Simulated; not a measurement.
System AlSb (space group F-43m, No. 216); source of the atomic positions: the input geometry of an electronic-structure calculation (not necessarily at equilibrium).

```yaml
crystal:
  lattice:
    - [6.12600, 0.00000, 0.00000]
    - [0.00000, 6.12600, 0.00000]
    - [0.00000, 0.00000, 6.12600]
  atoms:
    - { symbol: Al, position: [0.00000, 0.00000, 0.00000] }
    - { symbol: Sb, position: [0.25000, 0.25000, 0.25000] }
    - { symbol: Al, position: [0.00000, 0.50000, 0.50000] }
    - { symbol: Sb, position: [0.25000, 0.75000, 0.75000] }
    - { symbol: Al, position: [0.50000, 0.00000, 0.50000] }
    - { symbol: Sb, position: [0.75000, 0.25000, 0.75000] }
    - { symbol: Al, position: [0.50000, 0.50000, 0.00000] }
    - { symbol: Sb, position: [0.75000, 0.75000, 0.25000] }
```

Bonds are taken as Al–Sb below 3 Å; no other contact counts. Simplification: prune 0- and 1-connected atoms, fold 2-connected ones into links.

What net does this leave?

The result is a uninodal 4-connected, three-periodic net: Al and Sb are 4-connected nodes. It is the dia net, known from diamond, zinc blende and cristobalite. It is a single net, without interpenetration.

```csv
node,links,point symbol,coordination sequence
Al and Sb,4,6⁶,4 12 24 42 64 92 124 162 204 252
```

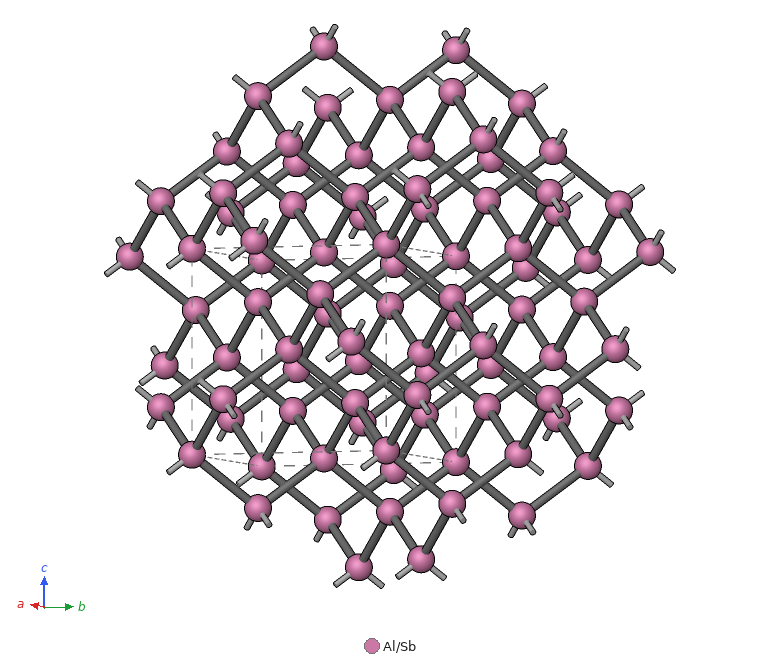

Nodes are coloured by topological kind. Short stubs are edges that leave the cut-out.

The calculation behind this (2 atoms in its input) took 1.5 s of wall time on 2 threads of Arm Neoverse V1, with a peak memory of 0.32 GiB. The command was `dft run input.yaml --threads 2 --pin off --max-ram 5120MiB --backend cpu --events-out ev --progress --plain --runs-dir out`. The host was shared with other jobs. The program was a development build.
